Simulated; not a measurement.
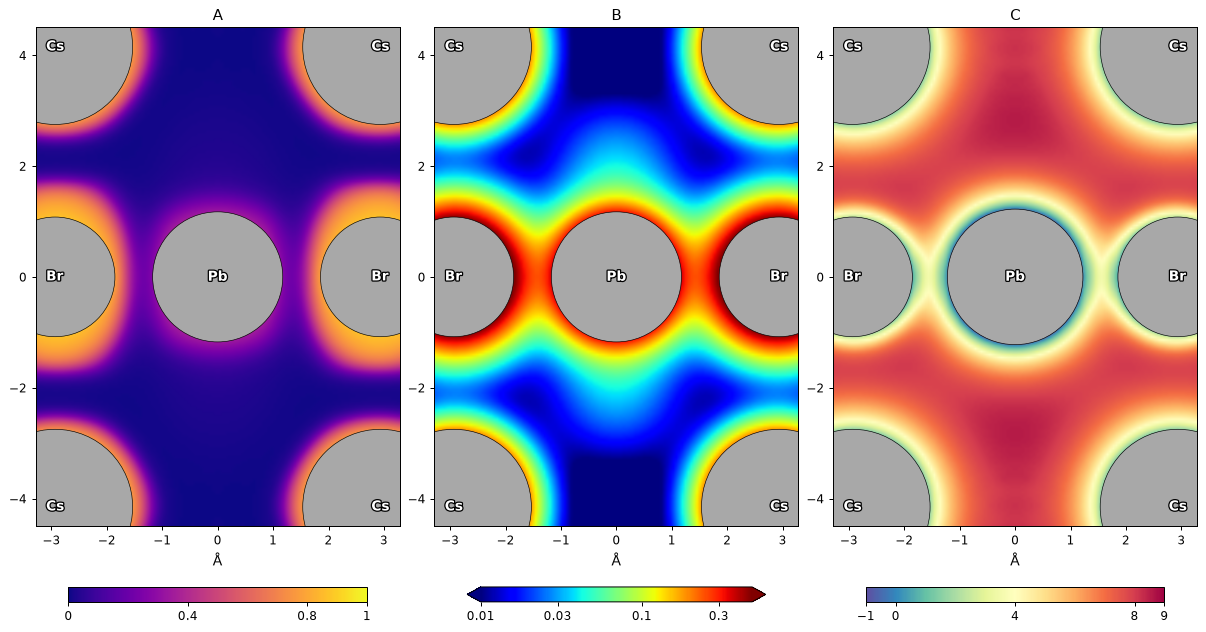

CsPbBr3: 3 fields on the (110) plane of the conventional cell, with unlabelled colour scales. Grey discs cover the atomic cores.

Space group Pm-3m.

All numbers below come from an electronic-structure code, Kohn-Sham DFT of a periodic cell, PBEsol, built-in PAW.

```yaml
crystal:
  lattice:
    - [5.87000, 0.00000, 0.00000]
    - [0.00000, 5.87000, 0.00000]
    - [0.00000, 0.00000, 5.87000]
  atoms:
    - { symbol: Pb, position: [0.50000, 0.50000, 0.50000] }
    - { symbol: Cs, position: [0.00000, 0.00000, 0.00000] }
    - { symbol: Br, position: [0.50000, 0.50000, 0.00000] }
    - { symbol: Br, position: [0.50000, 0.00000, 0.50000] }
    - { symbol: Br, position: [0.00000, 0.50000, 0.50000] }
```

### The panels show electron localisation function, electrostatic potential energy of an electron and valence pseudo-density in some order. Assign them.

Panel A: electron localisation function. Panel B: valence pseudo-density. Panel C: electrostatic potential energy of an electron (low next to the atoms, rising into the space between them). From the grid: Pb–Br (2.94 Å): ρ is about 0.25 e/Å³ halfway; the ELF is about 0.25 at the midpoint. Cs–Br (4.15 Å): the density is about 0.03 e/Å³ at the midpoint; the ELF is about 0 at the midpoint; a largely ionic contact.

Run time: a run of the PBEsol band structure behind this (5 atoms in its input) took 33 s on one thread of Intel Xeon at 2.3 GHz, with a peak memory of 0.63 GiB. Command: `dft run input.yaml --threads 1 --pin off --max-ram 3584MiB --backend cpu --events-out ev --progress --plain --runs-dir out`. The host was shared with other jobs. The program was a development build.
